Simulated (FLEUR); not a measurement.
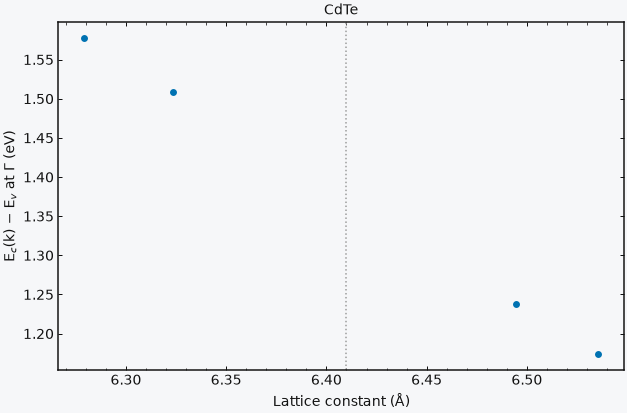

Lowest conduction level at Γ, counted from the valence-band top at Γ. One run is left out (dotted line).

System: zincblende CdTe, space group F-43m, 2 atoms in the primitive cell. The cell is scaled uniformly. Computed with FLEUR: r2SCAN, all-electron, no spin polarisation, no spin-orbit coupling, 7×7×7 k mesh, Fermi-Dirac smearing of 0.05 eV.

| cell | Γ (eV) |
| --- | --- |
| a = 6.279 Å | 1.58 |
| a = 6.323 Å | 1.51 |
| a = 6.494 Å | 1.24 |
| a = 6.536 Å | 1.17 |

Question: What does the missing run, at a = 6.410 Å, give?

Answer: A fit through the other points against the logarithm of the volume gives 1.37 eV at Γ (a straight line). The run itself gives 1.37 eV, within 0.01 eV of the estimate.

The meta-GGA is that of a development version, with a GGA for the radial functions and cores and without core tails. Spin-orbit coupling is left out, which matters for Te. LDA, GGA and most meta-GGA functionals understate gaps.

Time and hardware: 5 timed runs behind this (r2SCAN equation of state; inputs of 2 atoms) took 3.4 to 5.3 min of wall time each (median 4.8 min), on one thread of Intel Xeon at 2.5 GHz (Skylake/Cascade Lake). Launch command: `inpgen -f crystal.txt -profile fastHighL; fleur_MPI`. The hosts were shared, so the times are rough.
